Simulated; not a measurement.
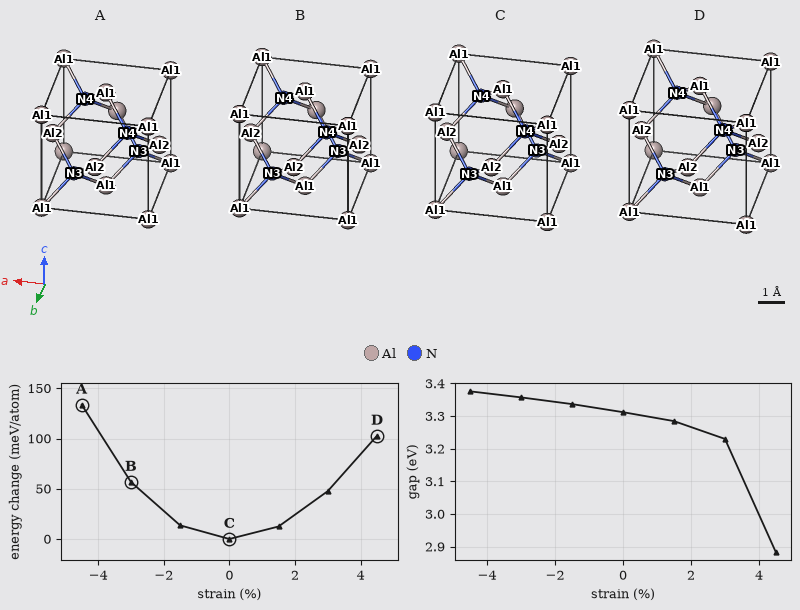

Members of a series of calculations on solid AlN (set up in F-43m), marked on the first curve. Style: ball-and-stick. Shown: the conventional cell (2 times the calculation's cell), from a free direction. Lengths and directions refer to the drawn axes.

Computed with an electronic-structure code, DFT PBE, scalar-relativistic, plane waves, PAW. Set-up: plane-wave cutoff 420 eV; k-point mesh 8 × 8 × 6; occupations gaussian; smearing width 0.02 eV; no spin polarisation.

**Which kind of strain is it, and how does the structure respond?**

Equal strain along all axes, cell held, atoms relaxed. A (strain −4.5 %): energy change 134 meV/atom, volume 9.29 Å³ per atom, gap 3.38 eV. B (strain −3.0 %): energy change 56.8 meV/atom, volume 9.74 Å³ per atom, gap 3.36 eV. C (strain 0.0 %): energy change 0.0 meV/atom, volume 10.67 Å³ per atom, gap 3.31 eV. D (strain 4.5 %): energy change 103 meV/atom, volume 12.18 Å³ per atom, gap 2.88 eV. The rest compares A with D. Cell: a = b = c 4.205 → 4.601 Å (+9.4 %). Volume +31.0 %. Near-neighbour distances before and after: Al–N 1.821 → 1.992 Å.

Run times: 7 of the runs behind this (PBE single point; inputs of 4 atoms) took 1.8 to 2.9 s of wall time each (median 2.1 s), on one thread of Intel Xeon Platinum 8375C (Ice Lake) or Intel Xeon Platinum 8488C (Sapphire Rapids). The hosts were shared, so the times are rough. The program was a development build.
